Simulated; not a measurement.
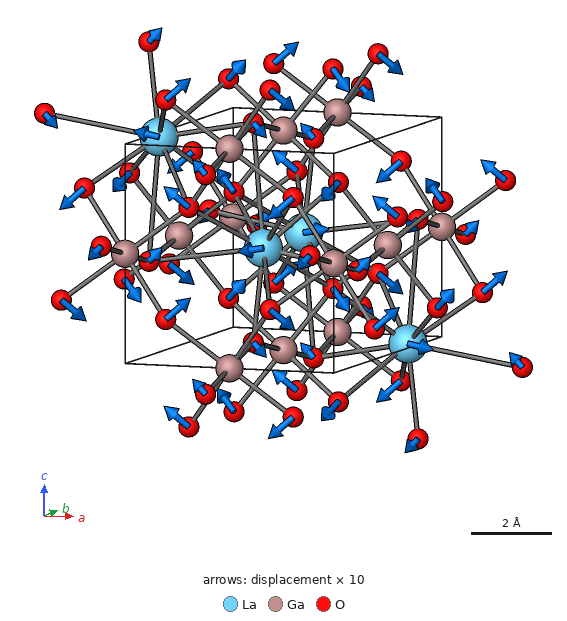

This is a relaxation of a crystal of LaGaO3 (built on the database structure type). The starting structure is drawn; blue arrows show the displacements (the part carried along by the change of the cell is left out), magnified 10 times.

Style: ball-and-stick. Shown: the cell of the calculation, slightly off an axis.

Computed with an electronic-structure code, DFT, r2SCAN, plane waves, PAW.

The input:
```yaml
crystal:
  lattice:
    - [5.5873352875, 0.0, 0.0]
    - [0.0, 7.8777924515, 0.0]
    - [0.0, 0.0, 5.5594902074]
  atoms:
    - { symbol: La, position: [0.4668629001, 0.75, 0.4922547141] }
    - { symbol: La, position: [0.0331370999, 0.25, 0.9922547141] }
    - { symbol: La, position: [0.9668629001, 0.75, 0.0077452859] }
    - { symbol: La, position: [0.5331370999, 0.25, 0.5077452859] }
    - { symbol: Ga, position: [0.5, 0.5, 0.0] }
    - { symbol: Ga, position: [0.0, 0.5, 0.5] }
    - { symbol: Ga, position: [0.0, 0.0, 0.5] }
    - { symbol: Ga, position: [0.5, 0.0, 0.0] }
    - { symbol: O, position: [0.2842377265, 0.4590088131, 0.7167620416] }
    - { symbol: O, position: [0.2157622735, 0.5409911869, 0.2167620416] }
    - { symbol: O, position: [0.7842377265, 0.0409911869, 0.7832379584] }
    - { symbol: O, position: [0.7157622735, 0.9590088131, 0.2832379584] }
    - { symbol: O, position: [0.7157622735, 0.5409911869, 0.2832379584] }
    - { symbol: O, position: [0.7842377265, 0.4590088131, 0.7832379584] }
    - { symbol: O, position: [0.2157622735, 0.9590088131, 0.2167620416] }
    - { symbol: O, position: [0.2842377265, 0.0409911869, 0.7167620416] }
    - { symbol: O, position: [0.4847537619, 0.25, 0.0762278664] }
    - { symbol: O, position: [0.0152462381, 0.75, 0.5762278664] }
    - { symbol: O, position: [0.9847537619, 0.25, 0.4237721336] }
    - { symbol: O, position: [0.5152462381, 0.75, 0.9237721336] }
kpoints:
  mp_grid: { grid: [4, 4, 4] }
hamiltonian:
  xc: r2scan
scf:
  occupations: { method: fermi_dirac, width: 0.02 }
relax:
  f_tol: 0.005
  cell: {}
```

### What did the optimiser do to the structure, and how much energy did it gain?

The largest moves relative to the cell, 0.085 Å, are those of 8 atoms (O9, O10, O11, O12 and others). O10 goes along [3 −1 3]. Largest moves by element: O 0.085 Å, La 0.072 Å. Ga stays in place. The drawn cell changes as follows: a 5.587 → 5.501 Å (−1.5 %), b 7.878 → 7.782 Å (−1.2 %), c 5.559 → 5.522 Å (−0.7 %); the volume changes by −3.4 %. Near-neighbour distances that change, for instance: La1–O18 3.099 → 2.939 Å, La1–O18 (another image) 2.566 → 2.624 Å, La1–O20 3.172 → 3.119 Å, Ga5–O10 2.020 → 1.980 Å. Among the angles between lasting bonds that change: La3–O18–La3 168.7° → 173.3°, La1–O18–La3 106.9° → 102.8°, Ga7–O15–Ga8 156.0° → 160.1°. The space group stays Pnma (No. 62). After 6 accepted moves (7 points after the start) the energy has fallen by 9.3 meV per atom. The largest force component goes from 0.15 to 0.0011 eV/Å. Pressure: −4.84 GPa at the start and 0.00 GPa at the end. The SCF was repeated once at an unchanged geometry on a basis and grid sized afresh for the cell, which shifted the energy by 0.3 meV per atom at most. Cost: 39 s on 1 × NVIDIA H100 80GB HBM3 with 2 threads of AMD EPYC 7R13 Processor (Zen 3), with other jobs on the host, peak memory 1.2 GiB.
